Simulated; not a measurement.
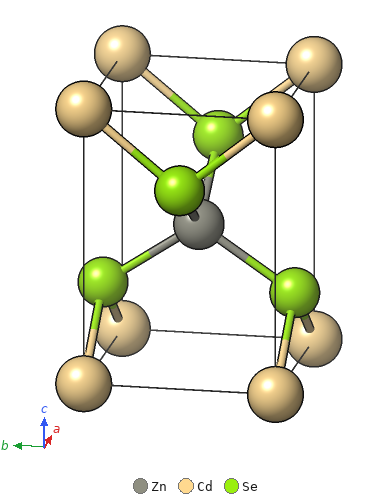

A ball-and-stick rendering, viewed from a general direction. The unit cell is outlined; an atom on or near a face, edge or corner is repeated at each equivalent position.

ZnCdSe2, a = 4.15 Å, b = 4.06 Å, c = 5.96 Å, α = 90.00°, β = 90.00°, γ = 90.00°.

Results below were computed with an electronic-structure code, DFT, r2SCAN, plane waves, PAW; the settings were a 500 eV plane-wave basis, a 6×6×4 k-point mesh, no spin polarisation.

Question: Metal or not?

Answer: A semiconductor at this level, with a gap of 1.29 eV, direct.

Question: State the hydrostatic pressure.

Answer: The computed pressure is 1.2 GPa (compressed: it would expand). The stress isn't hydrostatic: its largest component is 1.9 GPa in size.

It goes back to a structure listed in the Materials Project. The cell was then strained or its atoms displaced on purpose. The program was used for an electronic-structure calculation on it.

Run time: the r2SCAN single point behind this (4 atoms in its input) took 26 s of wall time on 4 threads of Intel Xeon at 2.5 GHz (Skylake/Cascade Lake), with a peak memory of 0.66 GiB. The host was shared with other jobs. The program was a development build.
